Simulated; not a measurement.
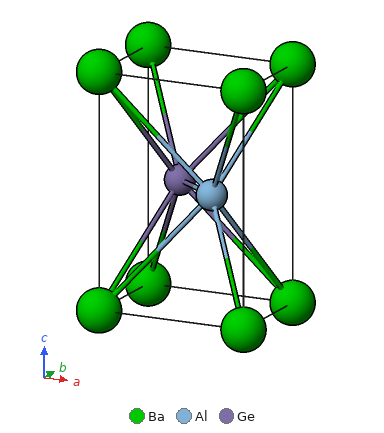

A ball-and-stick rendering, viewed slightly off an axis. The frame is the simulation cell; atoms at its boundary are shown with their periodic copies.

```xyz
3
Lattice="4.3519 0.0000 0.0000 -2.1759 3.7688 0.0000 0.0000 0.0000 5.2087" Properties=species:S:1:pos:R:3 pbc="T T T"
Ba    2.1759    3.7688    0.0000
Al    2.1759    1.2563    2.6044
Ge    0.0000    2.5126    2.6044
```

Level of theory: DFT r2SCAN, scalar-relativistic, plane waves, PAW. Settings were E_cut = 500 eV, a 12×12×8 k-point grid, Gaussian smearing of 0.1 eV, no spin polarisation.

Question: What are the atomic charges by Bader's partition?

Answer: Ba +1.16 e; Al +1.02 e; Ge -2.19 e.

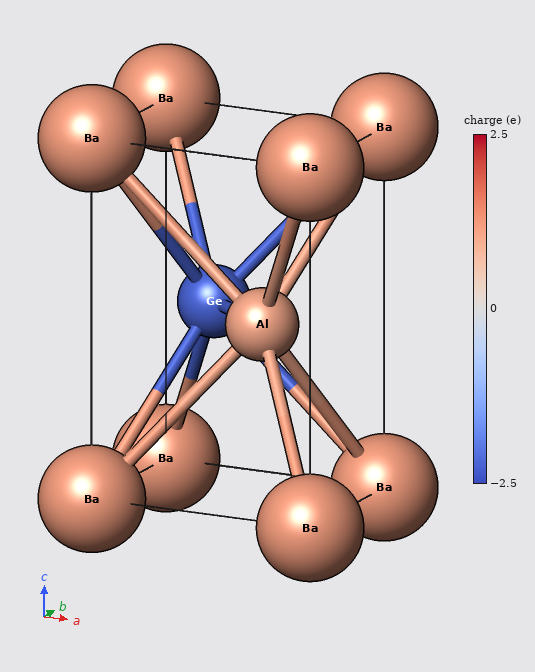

The atoms coloured by those charges.

Its origin is a structure listed in the Materials Project. Earlier steps of the study may have refined or changed the cell and positions. It was run through an electronic-structure code as a DFT input.

The r2SCAN single point behind this (3 atoms in its input) took 64 s of wall time on one thread of AMD EPYC 9R45 (Zen 5). Command: `dft run input.yaml --threads 1 --pin off --max-ram 2560MiB --backend cpu --events-out ev --progress --plain --runs-dir out`. The host was shared, so the time is rough. The program was a development build.
